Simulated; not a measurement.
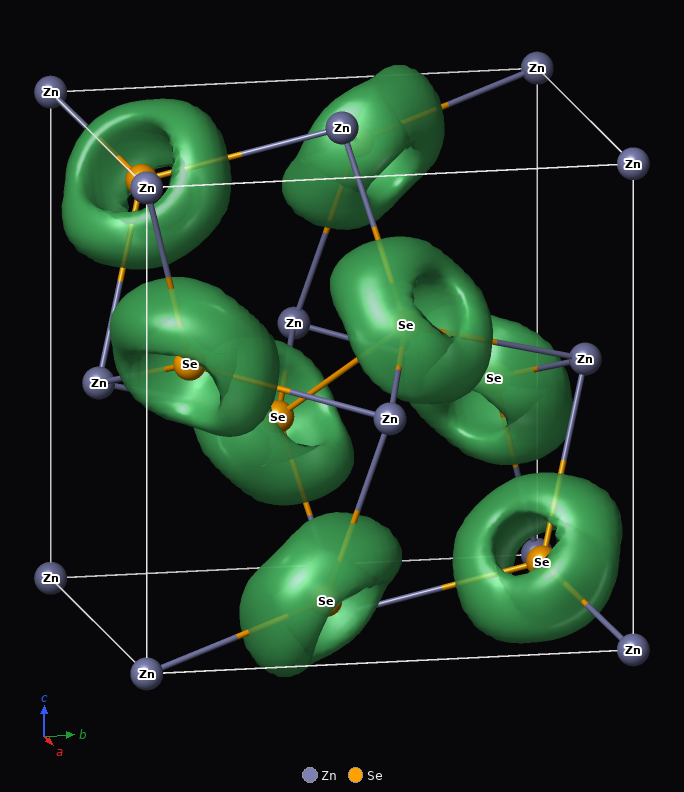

Figure 1: ZnSe$_{2}$. Isosurface of the electron localisation function at 0.75 (green), seen slightly off an axis. Only the valence region is drawn (cores and ρ < 0.01 e/Å³ removed). Sticks mark near contacts.

Space group Pbca; a point of a scan over the structure, not its minimum; a cell that goes back to a database of computed crystals (as listed there, or changed since), not necessarily the ambient phase; not relaxed (largest force 0.5 eV/Å); computed pressure about −4 GPa in this cell; PAW files of the earlier set (soft_1).

Computed with DFT PBEsol, scalar-relativistic, plane waves, PAW.

In a PAW calculation such maps are meaningful between the atoms, not at the nuclei.

Describe the localisation domains.

At this value the surface marks out eight regions wrapped around Se (the valence shell of each), counted in one cell of 12 atoms. Any copies at cell faces, edges or corners count once. Along the contacts the grid gives the following. Se–Se (2.45 Å): the ELF peaks at about 0.70 between the atoms. Zn–Se (2.53 Å): the ELF is about 0.60 at the midpoint.

Does the calculation give a band gap?

It is gapped, with a Kohn–Sham gap of 0.77 eV on the k-point mesh (the band edges may lie off the mesh, which would make the gap smaller).

The PBEsol single point behind this (12 atoms in its input) took 70 s (wall time) on 4 threads of Arm Neoverse V1, with a peak memory of 2 GiB. The command was `dft run input.yaml --threads 4 --pin off --max-ram 8192MiB --backend cpu --events-out ev --progress --plain --runs-dir out`. The host was shared, and the program was a development build.
